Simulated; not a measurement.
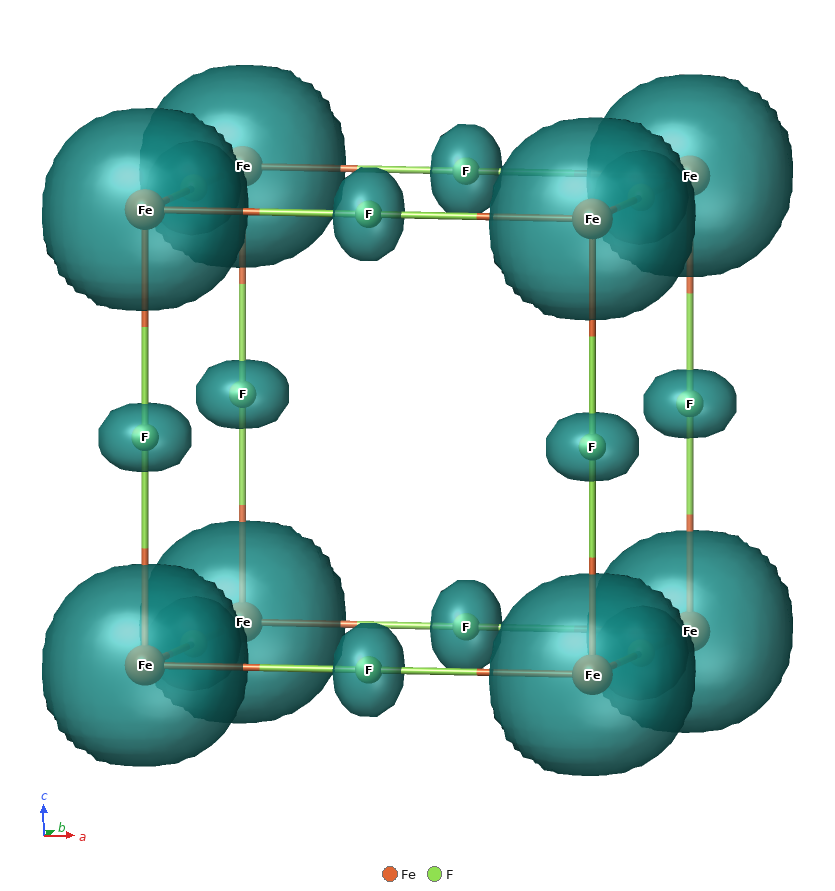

Figure 1: FeF₃. Isosurfaces of the magnetisation density (up minus down) at +0.2 (teal) and −0.2 e/Å³ (pink), seen at an oblique angle. Sticks mark near contacts.

Space group Pm-3m; spin-polarised.

Method: DFT LDA, scalar-relativistic, plane waves, PAW.

```
CELL_PARAMETERS angstrom
2.65295 -1.53168 -2.16627
0.00000 3.06336 -2.16627
2.65295 1.53168 2.16627
ATOMIC_POSITIONS crystal
Fe 0.00000 0.00000 0.00000
F 0.00003 0.99997 0.50000
F 0.50000 0.00003 0.00003
F 0.99997 0.50000 0.99997
```

Which atoms carry the moments, and with what signs?

The largest spin moments sit on Fe: +3.2 μB in one cell of 4 atoms, with smaller moments on other sites: F (up to +0.15 μB): parallel main moments, as the calculation's own cell holds one site of this kind. The cell of the calculation (4 atoms) carries 4.1 μB of net spin moment. Only one sign reaches the isovalue.

The LDA cell relaxation behind this (4 atoms in its input) needed 9.5 min of wall time on one thread of Arm Neoverse V1, with a peak memory of 0.68 GiB. The host was shared with other jobs. The program was a development build.
